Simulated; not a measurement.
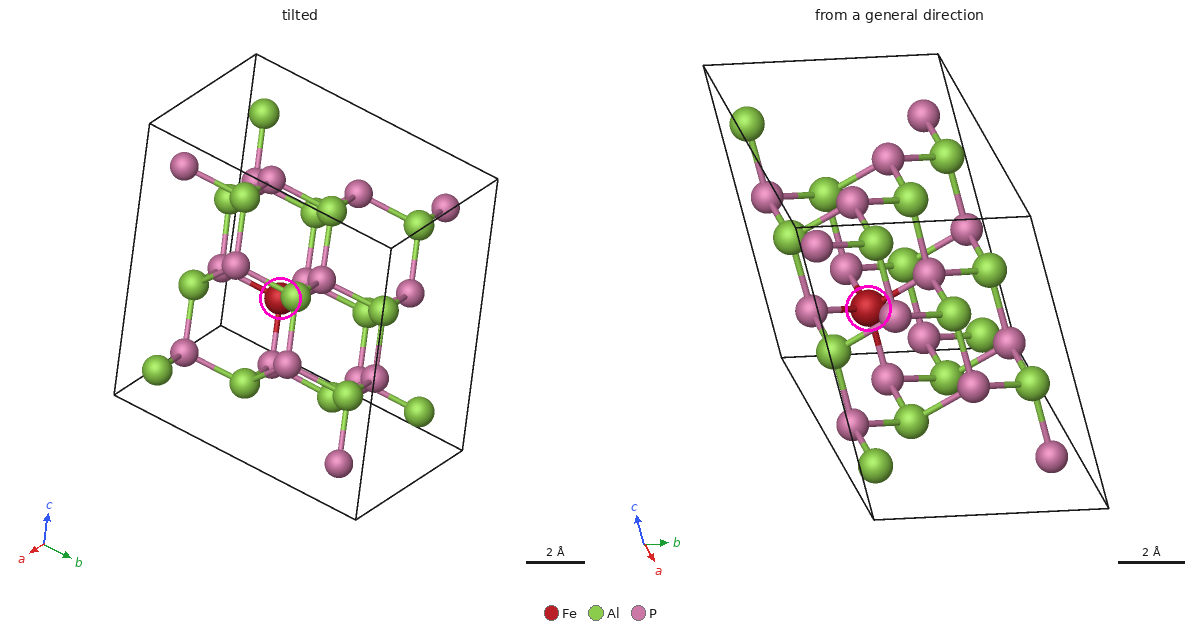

A ball-and-stick rendering, viewed slightly off an axis and from a general direction. The frame is the supercell; atoms at its boundary are shown with their periodic copies. The host is AlP, in a cell of 32 sites, and the cell carries a charge of +1. A ring marks the defect's site.

> Name the defect and give its surroundings.

Iron on an aluminium site (a substitutional impurity). It is bonded to four P in a tetrahedral arrangement at about 2.3 Å.

Setup: DFT PBE, scalar-relativistic, plane waves, PAW; a cutoff energy of 420 eV, k-points on a 2×2×2 grid, Gaussian smearing of 0.01 eV, collinear spins.

> Is there a net spin in the supercell?

Yes, a net moment of 4.0 μB per cell in this solution.

The atoms were relaxed in the host's cell with the program, DFT PBE, scalar-relativistic, plane waves, PAW.

A run of the PBE relaxation behind this (32 atoms in its input) took 39 s on 4 threads of Arm Neoverse V1, with a peak memory of 1.6 GiB. The machine was shared with other jobs. The program was a development build.
